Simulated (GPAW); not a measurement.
# Sn2Pt (Fm-3m) in GPAW: notebook, part 2 of 2

GPAW 26.7.0. Earlier steps stand in the parts before.

## 3. Band structure, LDA

File run.py:

```python
from ase import Atoms
from ase.dft.bandgap import bandgap
from ase.io import write
from ase.units import GPa
from gpaw import GPAW, PW

atoms = Atoms(['Pt', 'Sn', 'Sn'],
              cell=[[0.0, 3.2125, 3.2125],
                    [3.2125, 0.0, 3.2125],
                    [3.2125, 3.2125, 0.0]],
              scaled_positions=[[0.0, 0.0, 0.0],
                                [0.75, 0.75, 0.75],
                                [0.25, 0.25, 0.25]],
              pbc=True)

calc = GPAW(mode=PW(600),
            xc='LDA',
            kpts={'size': (7, 7, 7), 'gamma': True},
            occupations={'name': 'fermi-dirac', 'width': 0.05},
            nbands=36,
            convergence={'density': 1e-05, 'energy': 1e-05},
            maxiter=150,
            txt='gpaw.txt')
atoms.calc = calc
energy = atoms.get_potential_energy()
forces = atoms.get_forces()
stress = atoms.get_stress()
calc.write('gs.gpw')
write('result.traj', atoms)
print(f'Energy: {energy:.6f} eV')
print('Forces (eV/A):')
print(forces.round(4))
print('Stress (GPa):', (stress / GPa).round(3))
print('Fermi level:', round(calc.get_fermi_level(), 4), 'eV')
print(f'Gap: {bandgap(calc)[0]:.4f} eV, direct: {bandgap(calc, direct=True)[0]:.4f} eV')

path = atoms.cell.bandpath('GXWKGLUWLK,UX', npoints=100, eps=1e-4)
bs_calc = calc.fixed_density(kpts=path, symmetry='off', nbands=53,
                             convergence={'bands': 'CBM+6.0', 'eigenstates': 1e-6}, txt='bands.txt')
bs = bs_calc.band_structure()
bs.write('bs.json')
print(f'Gap on the path: {bandgap(bs_calc)[0]:.4f} eV')
```

Potentials or basis: the program's PAW data sets (release 1.2.1) made for this functional, pw.

Launch:

```sh
$ OMP_NUM_THREADS=1 python run.py
```

gpaw.txt:

```text
__  _  _
 | _ |_)|_||  |
 |__||  | ||/\| - 26.7.0

Input parameters:
  mode=PW(ecut=600.0),
  convergence={'density': 1e-05, 'energy': 1e-05},
  kpts=MonkhorstPack(size=(7, 7, 7), gamma=True),
  maxiter=150,
  nbands=36,
  occupations=Occupations(name='fermi-dirac', width=0.05),
  xc=XC(name='LDA')

Diagonalizing LCAO Hamiltonian
Converting LCAO to pw mode

                      Sn

            Sn

       Pt

Atoms  # Å, Bohr magnetons
|   | symbol |        x |        y |        z |    initial magnetic moments |
|---|--------|----------|----------|----------|-----------------------------|
| 0 |     Pt | 0.000000 | 0.000000 | 0.000000 | ( 0.0000,  0.0000,  0.0000) |
| 1 |     Sn | 4.818750 | 4.818750 | 4.818750 | ( 0.0000,  0.0000,  0.0000) |
| 2 |     Sn | 1.606250 | 1.606250 | 1.606250 | ( 0.0000,  0.0000,  0.0000) |

Unit cell  # Å
| periodic |        x |        y |        z |  lengths |    angles |
|----------|----------|----------|----------|----------|-----------|
|      yes | 0.000000 | 3.212500 | 3.212500 | 4.543161 | 60.000000 |
|      yes | 3.212500 | 0.000000 | 3.212500 | 4.543161 | 60.000000 |
|      yes | 3.212500 | 3.212500 | 0.000000 | 4.543161 | 60.000000 |

Number of symmetries: 48
Symmetry operations  # r_c * U_cc + t_c -> r_c
|    | kind |            matrix            |
|----|------|------------------------------|
|  0 |  σ   |  1, 0, 0,  1, 0,-1,  1,-1, 0 |
|  1 |  C2  |  1, 0, 0,  1,-1, 0,  1, 0,-1 |
|  2 |  E   |  1, 0, 0,  0, 1, 0,  0, 0, 1 |
|  3 |  σ   |  1, 0, 0,  0, 0, 1,  0, 1, 0 |
|  4 |  C4  |  1, 0,-1,  1, 0, 0,  1,-1, 0 |
|  5 |  S6  |  1, 0,-1,  1,-1, 0,  1, 0, 0 |
[... 173 lines left out ...]
maximum number of iterations: 150

SCF iterations
|iter     | |      energy | eigst |  dens |
|---------|-|-------------|-------|-------|
|iter:   1| |  -19.264215 | +0.41 |       |
|iter:   2| |  -19.222176 | -1.66 | -1.32 |
|iter:   3| |  -18.752083 | -2.03 | -1.35 |
|iter:   4| |  -18.742326 | -3.08 | -2.10 |
|iter:   5| |  -18.735763 | -3.76 | -2.24 |
|iter:   6| |  -18.735356 | -4.42 | -2.67 |
|iter:   7| |  -18.735358c| -6.30 | -3.96 |
|iter:   8| |  -18.735359c| -6.82 | -4.13 |
|iter:   9| |  -18.735358c| -8.58c| -4.83 |
|iter:  10| |  -18.735358c| -9.52c| -5.87c|

Converged in 10 steps
Energy contributions relative to reference atoms: (reference = -835827.922491)

Energy contributions:
  Kinetic:           4.815595
  Coulomb:          -4.954261
  Zero:             -0.606870
  External:          0.000000
  Xc:              -17.984959
  Entropy:          -0.009726
  Spinorbit:         0.000000
  ----------------------------
  Free energy:     -18.740221
  Extrapolated:    -18.735358

dipole moment: (-22.094024, -22.094024, -22.094024)  # |e|*Ang

Fermi level: 8.829
Eigenvalues  # (at kpt = [0.000, 0.000, 0.000])
| band index |      eig [eV] | occ [0-2] |
|------------|---------------|-----------|
|          0 |       -44.529 |     2.000 |
|        ... |               |           |
|         12 |       -12.674 |     2.000 |
|         13 |        -3.079 |     2.000 |
|         14 |         3.463 |     2.000 |
|         15 |         3.463 |     2.000 |
|         16 |         3.463 |     2.000 |
|         17 |         5.147 |     2.000 |
[... 8 lines left out ...]
|         26 |        12.788 |     0.000 |
|         27 |        12.788 |     0.000 |
|        ... |               |           |
|         35 |        25.345 |     0.000 |

No gap
No difference between direct/indirect transitions

Forces  # eV/Ang
|        x |        y |        z |
|----------|----------|----------|
|  0.00000 | -0.00000 | -0.00000 |  # Pt   0
| -0.00000 | -0.00000 |  0.00000 |  # Sn   1
|  0.00000 | -0.00000 | -0.00000 |  # Sn   2

Stress tensor  # eV/Ang^3
|         x |         y |         z |
|-----------|-----------|-----------|
|  0.008659 | -0.000000 | -0.000000 |
| -0.000000 |  0.008659 | -0.000000 |
| -0.000000 | -0.000000 |  0.008659 |

# Writing to gs.gpw (mode='')
```

bands.txt:

```text
Diagonalizing LCAO Hamiltonian
Converting LCAO to pw mode
convergence criteria:
- Maximum integral of absolute [eigenst]ate change: 1e-06 eV^2 / valence electron
maximum number of iterations: 150

SCF iterations
|iter     | |      energy | eigst |  dens |
|---------|-|-------------|-------|-------|
|iter:   1| |             | +0.91 |       |
[... 106 lines left out ...]
         [0.375     , 0.375     , 0.75      ],
         [0.625     , 0.25      , 0.625     ],
         [0.60416667, 0.20833333, 0.60416667],
         [0.58333333, 0.16666667, 0.58333333],
         [0.5625    , 0.125     , 0.5625    ],
         [0.54166667, 0.08333333, 0.54166667],
         [0.52083333, 0.04166667, 0.52083333],
         [0.5       , 0.        , 0.5       ]])),
  maxiter=150,
  nbands=53,
  occupations=Occupations(name='fermi-dirac', width=0.05),
  symmetry=Symmetry(point_group=False, time_reversal=False),
  xc=XC(name='LDA')
```

Run time: 2.5 min. Hardware: 1 thread of Arm Neoverse V2, shared host; peak memory 0.47 GiB.

Results:

| Property | Result |
| --- | --- |
| Free energy | -18.7402 eV |
| Pressure | -1.4 GPa |
| Band gap along the path | none (metal or under the smearing width) |

Levels at the corners of the path, in eV from the Fermi level:
```tsv
point	band 18	band 19	band 20	band 21	band 22	band 23	band 24	band 25	band 26	band 27
Γ	-3.68	-3.68	-3.11	2.32	2.32	2.32	2.67	2.67	2.67	3.96
X	-3.99	-3.58	-3.56	-3.45	-3.45	-0.68	2.05	6.97	6.97	7.38
W	-3.98	-3.76	-3.76	-3.57	-2.29	2.07	2.07	4.28	5.01	6.29
K	-4.14	-4.08	-3.69	-3.04	-2.33	0.22	3.57	4.59	4.94	6.98
Γ	-3.68	-3.68	-3.11	2.32	2.32	2.32	2.67	2.67	2.67	3.96
L	-4.14	-3.65	-3.65	-0.72	-0.72	0.61	0.86	2.69	2.69	7.88
U	-4.14	-4.08	-3.69	-3.04	-2.33	0.22	3.57	4.59	4.94	6.98
W	-3.98	-3.76	-3.76	-3.57	-2.29	2.07	2.07	4.28	5.01	6.29
L	-4.14	-3.65	-3.65	-0.72	-0.72	0.61	0.86	2.69	2.69	7.88
K	-4.14	-4.08	-3.69	-3.04	-2.33	0.22	3.57	4.59	4.94	6.98
U	-4.14	-4.08	-3.69	-3.04	-2.33	0.22	3.57	4.59	4.94	6.98
X	-3.99	-3.58	-3.56	-3.45	-3.45	-0.68	2.05	6.97	6.97	7.38
```

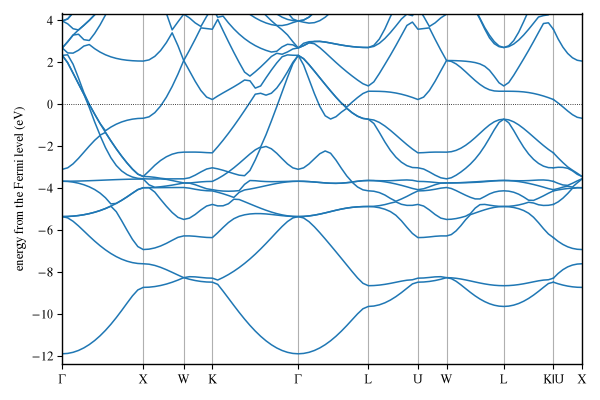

Bands along the path. Deeper bands lie below the picture.

Caveat: spin-orbit coupling is left out, which moves the levels of the heavy elements.

## 4. For comparison

An earlier run on the cell as given: functional PBEsol; potentials or basis PAW data sets generated in the run's folder for this functional; cutoff 600 eV; basis pw; k mesh 7 × 7 × 7; occupations fermi-dirac, width 0.05 eV; no spin polarisation.

- Pressure: 1.3 GPa
- Band gap on the k mesh: none (metal or under the smearing width)

## 5. Overview

| task | level | potentials or basis | band path | band points | pressure (GPa) |
| --- | --- | --- | --- | --- | --- |
| band structure | PBEsol | PAW data sets generated in the run's folder for this functional, pw | GXWKGLUWLK,UX | 100 | 1.3 |
| band structure | LDA | the program's PAW data sets (release 1.2.1) made for this functional, pw | GXWKGLUWLK,UX | 100 | -1.4 |
| single point | PBEsol | PAW data sets generated in the run's folder for this functional, pw | - | - | 1.3 |

Alike in all rows: no spin polarisation; cell as given; k mesh 7 × 7 × 7; cutoff (eV) 600; smearing fermi-dirac 0.05 eV.

Caveats: spin-orbit coupling is left out, which moves the levels of the heavy elements (some runs).

Absolute energies hang on the potentials; compare differences alone.
